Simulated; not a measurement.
# Bi2Se3: geometry relaxation (part 1 of 2)

Bi2Se3 (R-3m, 5 atoms in the cell), computed with DFT PBEsol, scalar-relativistic, plane waves, PAW.

The structure derives from a Materials Project entry. The run did not end well. It belongs to a series of runs on one base structure; here: relaxed at -3 GPa.

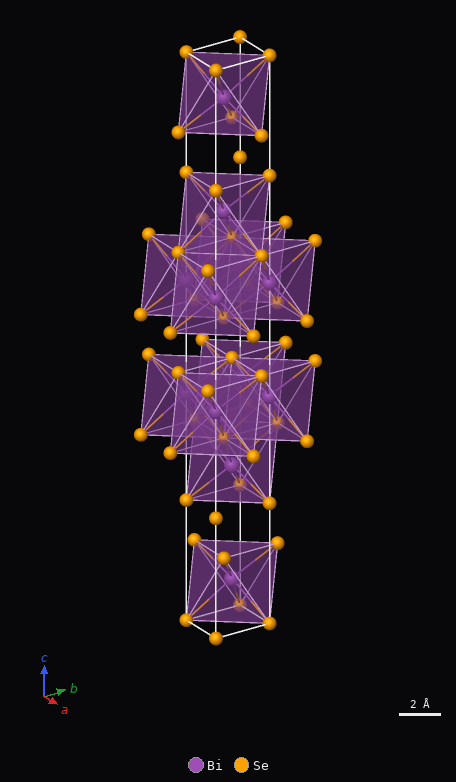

Fig. 1: The input geometry (polyhedral view of the cell 3 times as large as that of the calculation, set on its symmetry axes, seen slightly off an axis; polyhedra are completed across the faces of the cell). An atom can appear more than once, as a periodic image.

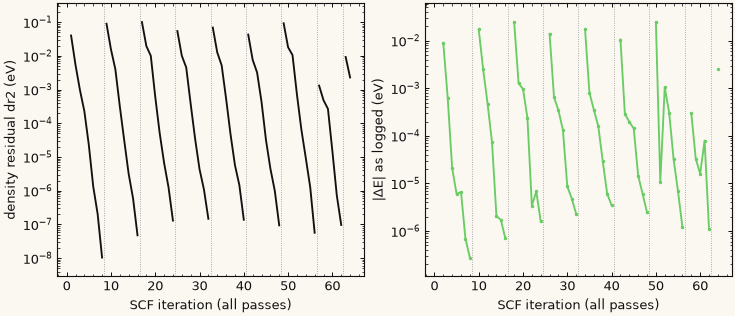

Fig. 2: Convergence of the self-consistent field: density residual dr2 and size of the energy change against the SCF iteration. Dotted lines part the SCF passes that the log prints in full.

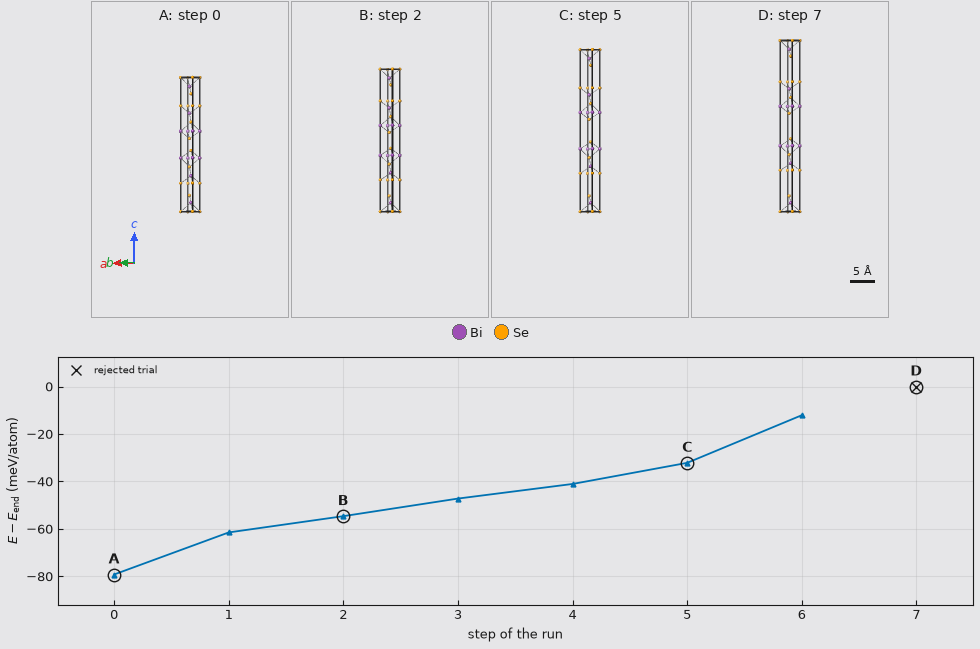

Fig. 3: Frames of the relaxation (ball-and-stick view of the cell 3 times as large as that of the calculation, set on its symmetry axes, seen at an oblique angle) above the curves, on which the letters mark them (the first geometry is step 0 here and step 1 in the log).

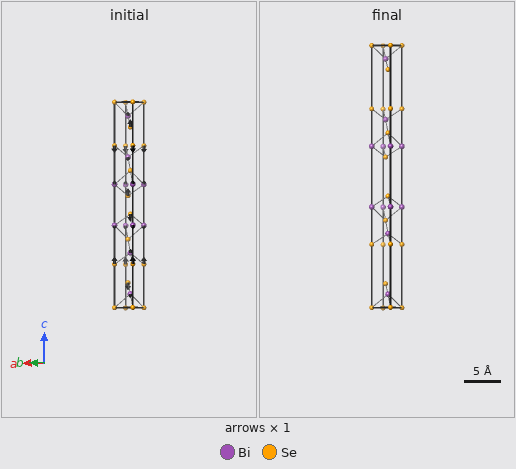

Fig. 4: Before (left) and after (right) the relaxation, at one scale (ball-and-stick view of the cell 3 times as large as that of the calculation, set on its symmetry axes, seen at an oblique angle). The black arrows give the displacements (without the part carried along by the change of the cell), at true length. The run was cut off at its time limit before it had confirmed the relaxation, so the last structure need not be the relaxed one. Over 7 geometry steps the energy rises by 79.2 meV per atom. The largest force component goes from 0.21 to 0.19 eV/Å. Pressure: −1.70 GPa at the start and −3.70 GPa at the end. The line search rejected the trial step at point 7 (counted from 0) and went back. The largest moves relative to the cell, 1.10 Å, are those of Se4 and Se5. Largest moves by element: Se 1.10 Å, Bi 0.59 Å. The drawn cell changes as follows: a = b 4.169 → 4.282 Å (+2.7 %), c 28.880 → 36.839 Å (+27.6 %); the volume changes by +34.6 %. Among the contacts that change: Bi1–Se3 3.087 → 3.105 Å, Bi1–Se5 2.881 → 2.895 Å. Among the angles that change: Se4–Bi2–Se4 92.7° → 95.4°, Bi2–Se4–Bi2 92.7° → 95.4°, Se3–Bi2–Se4 91.0° → 88.5°. The space group stays R-3m (No. 166). (Atoms are counted from 1 in the order of the input.)

The input that produced these results follows, with the program's output.

### Input file
```yaml
crystal:
  lattice:
    - [2.084714561, 1.203610513, 9.6267001277]
    - [-2.084714561, 1.203610513, 9.6267001277]
    - [0.0, -2.407221026, 9.6267001277]
  atoms:
    - { symbol: Bi, position: [0.4002545605, 0.4002545605, 0.4002545605] }
    - { symbol: Bi, position: [0.5997454395, 0.5997454395, 0.5997454395] }
    - { symbol: Se, position: [0.0, 0.0, 0.0] }
    - { symbol: Se, position: [0.211624582, 0.211624582, 0.211624582] }
    - { symbol: Se, position: [0.788375418, 0.788375418, 0.788375418] }
basis:
  ecutwfc: 420
kpoints:
  mp_grid: { grid: [12, 12, 12] }
hamiltonian:
  xc: pbesol
scf:
  occupations: { method: gaussian, width: 0.01 }
output:
  forces: true
  stress: true
  eigenvalues: true
relax:
  adjacent_minimum: "off"
  f_tol: 0.008
  max_steps: 50
  cell: { stress_tol: 0.08, p_target: -3.0 }
```

Run as:
```bash
dft run input.yaml --threads 1 --pin off --max-ram 2560MiB --backend cpu --events-out ev --progress --plain --runs-dir out
```

### Log
```
basis.fft_grid_basis auto: the FFT boxes are laid along the combinations [[1, 0, -1], [0, 1, -1], [0, 0, 1]] of the cell's own vectors, 4.169, 4.169 and 9.923 Å long. The dense box has 30×30×72 points. Along the cell's own vectors, as sized, it would have 72×72×72, 5.76 times as many. Of the 12 symmetry operations that the crystal satisfies within crystal.symmetry.tolerance (time reversal apart; of a slab, those that keep its plane) the dense box along the cell's own vectors carries 12, and the one as laid loses 8 of those. basis.fft_grid_basis: typed keeps the cell's own vectors: state it where this run's energies or levels are differenced outside the engine with another run's, or held beside a run that keeps those vectors.
Engine: dft, x86_64-unknown-linux-gnu
Pseudopotentials: kind: paw
Pseudopotential: Bi, paw, valence charge 15, recommended cutoff 420 eV (normal), Bi.paw
Pseudopotential: Se, paw, valence charge 16, recommended cutoff 420 eV (normal), Se.paw
Functional definition: PBEsol
  exchange = pbesol_x
  correlation = pbesol_c
Crystal: 5 atoms, lattice volume = 144.931 Å³
Basis set: ecut = 420 eV, 2799 PW (Γ), FFT grids on a1−a3, a2−a3, a3, exchange–correlation on 60×60×144 points (8 copies of the dense FFT grid, shifted against one another)
Bands: 47, of which v1, the nominal top of the filled ones, is band 39 counted from 1 (38 counted from 0)
Symmetry: 12 space group operations
Space group: R-3m (ITA 166), of the structure as read, at distance tolerance 5.3e-5 Å
k-points: 189 of 1728
Non-local potential: Bi, projectors of the file, l = 0: 2, l = 1: 2, l = 2: 2, l = 3: 2
Non-local potential: Se, projectors of the file, l = 0: 2, l = 1: 2, l = 2: 3, l = 3: 1
PAW form: soft (Blöchl's): semilocal exchange-correlation on the pseudo side does not see the compensation charge
PAW frozen core: Bi, regenerated for the run's functional, and the local potential with it (the file was generated under x = pbe(κ = 0.804, μ = 0.2195149727645171), c = pbe(β = 0.06672455060314922))
PAW frozen core: Se, regenerated for the run's functional, and the local potential with it (the file was generated under x = pbe(κ = 0.804, μ = 0.2195149727645171), c = pbe(β = 0.06672455060314922))
PAW one-centre angular grid: Bi, 590 points (default); XC on 64 Gauss nodes
PAW one-centre angular grid: Se, 590 points (default); XC on 64 Gauss nodes
Initial density: superposition of atomic densities (neutral atoms: chi_scale 0, normalization atom), corrected by the library's trained network
Initial wavefunctions: pseudopotential atomic-orbital guess
Functional: x = pbesol(κ = 0.804, μ = 0.12345679012345678), c = pbesol(β = 0.046)
SCF iter   1: F=—  HF=-40758.502240 eV  |F-HF|=—  |Δ(HF+E_count)|=         —  Δρ=3.04e-3  dr2=4.04e-2  ethr=1.77e-3  ⟨swp⟩=7.4  Hψ=35070  notcnv=0
preconditioner: auto → Resta (q_TF=auto, 2.461 Å⁻¹)  ε∞=4.1  [insulator: Δε(μ)=0.096 eV  Ē_g=9.204 eV  σ=0.010 eV  W_gap=1.00  n_scr=36 (ndim 8)  ℏωp=16.3 eV  f_vac=0.036  D(μ)=0.00/eV (n_scr^D=0)  ε∞_Penn≈4.1]
SCF iter   2: F=—  HF=-40758.493273 eV  |F-HF|=—  |Δ(HF+E_count)|=   8.97e-3  Δρ=1.27e-3  dr2=5.41e-3  ethr=5.18e-5  ⟨swp⟩=3.5  Hψ=15440  notcnv=0  defer=276
SCF iter   3: F=—  HF=-40758.492653 eV  |F-HF|=—  |Δ(HF+E_count)|=   6.20e-4  Δρ=6.65e-4  dr2=9.75e-4  ethr=6.94e-6  ⟨swp⟩=2.1  Hψ=10590  notcnv=0  defer=276
SCF iter   4: F=—  HF=-40758.492632 eV  |F-HF|=—  |Δ(HF+E_count)|=   2.11e-5  Δρ=3.25e-4  dr2=2.28e-4  ethr=1.25e-6  ⟨swp⟩=2.0  Hψ=12545  notcnv=0  defer=276
SCF iter   5: F=—  HF=-40758.492638 eV  |F-HF|=—  |Δ(HF+E_count)|=   6.01e-6  Δρ=1.12e-4  dr2=2.32e-5  ethr=2.92e-7  ⟨swp⟩=2.0  Hψ=11257  notcnv=0  defer=276
SCF iter   6: F=—  HF=-40758.492645 eV  |F-HF|=—  |Δ(HF+E_count)|=   6.63e-6  Δρ=2.37e-5  dr2=1.34e-6  ethr=2.98e-8  ⟨swp⟩=2.0  Hψ=13599  notcnv=0  defer=276
SCF iter   7: F=—  HF=-40758.492646 eV  |F-HF|=—  |Δ(HF+E_count)|=   6.91e-7  Δρ=1.05e-5  dr2=2.03e-7  ethr=1.72e-9  ⟨swp⟩=2.0  Hψ=14555  notcnv=0  defer=276
SCF iter   8: F=-40758.492646 eV  HF=-40758.492646 eV  |F-HF|=5.84e-9  |Δ(HF+E_count)|=   2.78e-7  Δρ=2.71e-6  dr2=1.04e-8  ethr=1.28e-10  ⟨swp⟩=10.3  Hψ=41061  notcnv=0
SCF 1 converged in 8 iterations: F = -40758.492646 eV  dr2 = 1.04e-8
  greatest PAW one-centre occupation: 1.000 electrons in one spin orbital (limit 2), on the Se atom at site 4 (counted from 0), in its partial waves of l = 2
relax step   1: F+E_penalty+E_count = -40758.49264594 eV  Δ(F+E_penalty+E_count) = +0.000e0 eV  max|allowed force component| = 2.097e-1 eV/Å  Δτ_max = 0.0000 Å  P = -1.704 GPa  Ω = 144.931 Å³  (8 SCF iters, dr2 threshold 1.00e-7 eV, accepted)
Crystal: 5 atoms, lattice volume = 153.420 Å³
Basis set: ecut = 420 eV, 2973 PW (Γ), FFT grids on a1−a3, a2−a3, a3, exchange–correlation on 60×60×144 points (8 copies of the dense FFT grid, shifted against one another)
Initial density: handed on by an earlier stage of this run
Initial wavefunctions: those handed on with the density
iter 1 solved again at ethr=1.18e-4 eV; its pass at ethr=3.10e-3 eV (dr2=9.20e-2 eV) is discarded
SCF iter   1: F=—  HF=-40758.424121 eV  |F-HF|=—  |Δ(HF+E_count)|=         —  Δρ=5.83e-3  dr2=9.03e-2  ethr=1.18e-4  ⟨swp⟩=2.5  Hψ=42718  notcnv=0
preconditioner: auto → Resta (q_TF=auto, 2.437 Å⁻¹)  ε∞=4.0  [insulator: Δε(μ)=0.357 eV  Ē_g=9.119 eV  σ=0.010 eV  W_gap=1.00  n_scr=42 (ndim 8)  ℏωp=15.9 eV  f_vac=0.067  D(μ)=0.00/eV (n_scr^D=0)  ε∞_Penn≈4.0]
SCF iter   2: F=—  HF=-40758.406892 eV  |F-HF|=—  |Δ(HF+E_count)|=   1.72e-2  Δρ=2.83e-3  dr2=1.58e-2  ethr=1.16e-4  ⟨swp⟩=3.1  Hψ=12869  notcnv=0
SCF iter   3: F=—  HF=-40758.404394 eV  |F-HF|=—  |Δ(HF+E_count)|=   2.50e-3  Δρ=1.27e-3  dr2=4.01e-3  ethr=2.02e-5  ⟨swp⟩=3.1  Hψ=18844  notcnv=0
SCF iter   4: F=—  HF=-40758.403919 eV  |F-HF|=—  |Δ(HF+E_count)|=   4.75e-4  Δρ=4.09e-4  dr2=3.23e-4  ethr=5.15e-6  ⟨swp⟩=3.6  Hψ=18833  notcnv=0
SCF iter   5: F=—  HF=-40758.403992 eV  |F-HF|=—  |Δ(HF+E_count)|=   7.29e-5  Δρ=1.18e-4  dr2=3.11e-5  ethr=4.14e-7  ⟨swp⟩=2.0  Hψ=15739  notcnv=0
SCF iter   6: F=—  HF=-40758.403990 eV  |F-HF|=—  |Δ(HF+E_count)|=   2.05e-6  Δρ=4.14e-5  dr2=3.17e-6  ethr=3.99e-8  ⟨swp⟩=2.0  Hψ=16250  notcnv=0
SCF iter   7: F=—  HF=-40758.403992 eV  |F-HF|=—  |Δ(HF+E_count)|=   1.73e-6  Δρ=1.57e-5  dr2=5.88e-7  ethr=6.41e-10  ⟨swp⟩=6.9  Hψ=41161  notcnv=0
SCF iter   8: F=-40758.403993 eV  HF=-40758.403993 eV  |F-HF|=5.39e-8  |Δ(HF+E_count)|=   7.04e-7  Δρ=4.85e-6  dr2=4.75e-8  ethr=6.41e-10  ⟨swp⟩=5.3  Hψ=37379  notcnv=0
SCF 2 converged in 8 iterations: F = -40758.403993 eV  dr2 = 4.75e-8
relax step   2: F+E_penalty+E_count = -40758.40399272 eV  Δ(F+E_penalty+E_count) = +8.865e-2 eV  max|allowed force component| = 1.023e-1 eV/Å  Δτ_max = 0.1252 Å  P = -2.909 GPa  Ω = 153.420 Å³  energy of the carried Pulay correction = -1.123e-3 eV  (8 SCF iters, dr2 threshold 5.00e-7 eV, accepted)
Crystal: 5 atoms, lattice volume = 160.535 Å³
Basis set: ecut = 420 eV, 3137 PW (Γ), FFT grids on a1−a3, a2−a3, a3, exchange–correlation on 60×60×144 points (8 copies of the dense FFT grid, shifted against one another)
iter 1 solved again at ethr=1.32e-4 eV; its pass at ethr=3.10e-3 eV (dr2=1.03e-1 eV) is discarded
SCF iter   1: F=—  HF=-40758.396155 eV  |F-HF|=—  |Δ(HF+E_count)|=         —  Δρ=9.19e-3  dr2=1.01e-1  ethr=1.32e-4  ⟨swp⟩=2.1  Hψ=46507  notcnv=0
preconditioner: auto → Resta (q_TF=auto, 2.419 Å⁻¹)  ε∞=3.9  [insulator: Δε(μ)=0.515 eV  Ē_g=9.142 eV  σ=0.010 eV  W_gap=1.00  n_scr=42 (ndim 8)  ℏωp=15.5 eV  f_vac=0.126  D(μ)=0.00/eV (n_scr^D=0)  ε∞_Penn≈3.9]
SCF iter   2: F=—  HF=-40758.371708 eV  |F-HF|=—  |Δ(HF+E_count)|=   2.44e-2  Δρ=4.43e-3  dr2=1.96e-2  ethr=1.30e-4  ⟨swp⟩=3.1  Hψ=13153  notcnv=0
SCF iter   3: F=—  HF=-40758.370442 eV  |F-HF|=—  |Δ(HF+E_count)|=   1.27e-3  Δρ=1.21e-3  dr2=1.01e-2  ethr=2.51e-5  ⟨swp⟩=3.3  Hψ=19349  notcnv=0
SCF iter   4: F=—  HF=-40758.369480 eV  |F-HF|=—  |Δ(HF+E_count)|=   9.62e-4  Δρ=5.95e-4  dr2=6.20e-4  ethr=1.30e-5  ⟨swp⟩=3.2  Hψ=12401  notcnv=0  defer=2
SCF iter   5: F=—  HF=-40758.369717 eV  |F-HF|=—  |Δ(HF+E_count)|=   2.37e-4  Δρ=1.48e-4  dr2=5.20e-5  ethr=7.95e-7  ⟨swp⟩=2.1  Hψ=16260  notcnv=0  defer=2
SCF iter   6: F=—  HF=-40758.369713 eV  |F-HF|=—  |Δ(HF+E_count)|=   3.42e-6  Δρ=5.43e-5  dr2=6.73e-6  ethr=6.67e-8  ⟨swp⟩=2.0  Hψ=15520  notcnv=0  defer=2
SCF iter   7: F=—  HF=-40758.369720 eV  |F-HF|=—  |Δ(HF+E_count)|=   6.81e-6  Δρ=1.62e-5  dr2=1.27e-6  ethr=8.63e-9  ⟨swp⟩=2.0  Hψ=15620  notcnv=0  defer=2
SCF iter   8: F=-40758.369722 eV  HF=-40758.369722 eV  |F-HF|=3.32e-7  |Δ(HF+E_count)|=   1.59e-6  Δρ=6.21e-6  dr2=1.30e-7  ethr=6.41e-10  ⟨swp⟩=7.1  Hψ=41072  notcnv=0
SCF 3 converged in 8 iterations: F = -40758.369722 eV  dr2 = 1.30e-7
relax step   3: F+E_penalty+E_count = -40758.36972205 eV  Δ(F+E_penalty+E_count) = +3.427e-2 eV  max|allowed force component| = 3.383e-2 eV/Å  Δτ_max = 0.1963 Å  P = -2.325 GPa  Ω = 160.535 Å³  energy of the carried Pulay correction = -2.017e-3 eV  (8 SCF iters, dr2 threshold 5.00e-7 eV, accepted)
Crystal: 5 atoms, lattice volume = 168.304 Å³
Basis set: ecut = 420 eV, 3263 PW (Γ), FFT grids on a1−a3, a2−a3, a3, exchange–correlation on 60×60×144 points (8 copies of the dense FFT grid, shifted against one another)
iter 1 solved again at ethr=7.29e-5 eV; its pass at ethr=3.10e-3 eV (dr2=5.69e-2 eV) is discarded
SCF iter   1: F=—  HF=-40758.347370 eV  |F-HF|=—  |Δ(HF+E_count)|=         —  Δρ=6.70e-3  dr2=5.47e-2  ethr=7.29e-5  ⟨swp⟩=2.7  Hψ=50255  notcnv=0
preconditioner: auto → Resta (q_TF=auto, 2.400 Å⁻¹)  ε∞=3.8  [insulator: Δε(μ)=0.553 eV  Ē_g=9.117 eV  σ=0.010 eV  W_gap=1.00  n_scr=44 (ndim 8)  ℏωp=15.1 eV  f_vac=0.165  D(μ)=0.00/eV (n_scr^D=0)  ε∞_Penn≈3.8]
SCF iter   2: F=—  HF=-40758.333490 eV  |F-HF|=—  |Δ(HF+E_count)|=   1.39e-2  Δρ=3.19e-3  dr2=1.02e-2  ethr=7.01e-5  ⟨swp⟩=3.5  Hψ=15246  notcnv=0
SCF iter   3: F=—  HF=-40758.332844 eV  |F-HF|=—  |Δ(HF+E_count)|=   6.47e-4  Δρ=8.31e-4  dr2=4.54e-3  ethr=1.31e-5  ⟨swp⟩=3.5  Hψ=19117  notcnv=0
SCF iter   4: F=—  HF=-40758.332501 eV  |F-HF|=—  |Δ(HF+E_count)|=   3.43e-4  Δρ=4.27e-4  dr2=3.81e-4  ethr=5.82e-6  ⟨swp⟩=3.1  Hψ=12447  notcnv=0
SCF iter   5: F=—  HF=-40758.332636 eV  |F-HF|=—  |Δ(HF+E_count)|=   1.35e-4  Δρ=1.22e-4  dr2=3.53e-5  ethr=4.88e-7  ⟨swp⟩=2.1  Hψ=15816  notcnv=0  defer=1
SCF iter   6: F=—  HF=-40758.332644 eV  |F-HF|=—  |Δ(HF+E_count)|=   8.68e-6  Δρ=3.67e-5  dr2=4.39e-6  ethr=4.52e-8  ⟨swp⟩=2.0  Hψ=16189  notcnv=0  defer=1
SCF iter   7: F=—  HF=-40758.332649 eV  |F-HF|=—  |Δ(HF+E_count)|=   4.83e-6  Δρ=1.54e-5  dr2=1.09e-6  ethr=5.62e-9  ⟨swp⟩=2.0  Hψ=16253  notcnv=0  defer=1
SCF iter   8: F=-40758.332652 eV  HF=-40758.332651 eV  |F-HF|=4.96e-7  |Δ(HF+E_count)|=   2.31e-6  Δρ=6.43e-6  dr2=1.47e-7  ethr=6.41e-10  ⟨swp⟩=7.7  Hψ=42089  notcnv=0
SCF 4 converged in 8 iterations: F = -40758.332652 eV  dr2 = 1.47e-7
relax step   4: F+E_penalty+E_count = -40758.33265199 eV  Δ(F+E_penalty+E_count) = +3.707e-2 eV  max|allowed force component| = 7.139e-2 eV/Å  Δτ_max = 0.1377 Å  P = -2.361 GPa  Ω = 168.304 Å³  energy of the carried Pulay correction = -2.946e-3 eV  (8 SCF iters, dr2 threshold 5.00e-7 eV, accepted)
Crystal: 5 atoms, lattice volume = 176.320 Å³
Basis set: ecut = 420 eV, 3427 PW (Γ), FFT grids on a1−a3, a2−a3, a3, exchange–correlation on 60×60×144 points (8 copies of the dense FFT grid, shifted against one another)
iter 1 solved again at ethr=9.25e-5 eV; its pass at ethr=3.10e-3 eV (dr2=7.21e-2 eV) is discarded
```

Cost: the run behind this (5 atoms in its input) was stopped at its time limit after 10 min of wall time on one thread of AMD EPYC 7R43 (Zen 3), with a peak memory of 1.1 GiB. The host was shared, so the time is rough. The program was a development build.
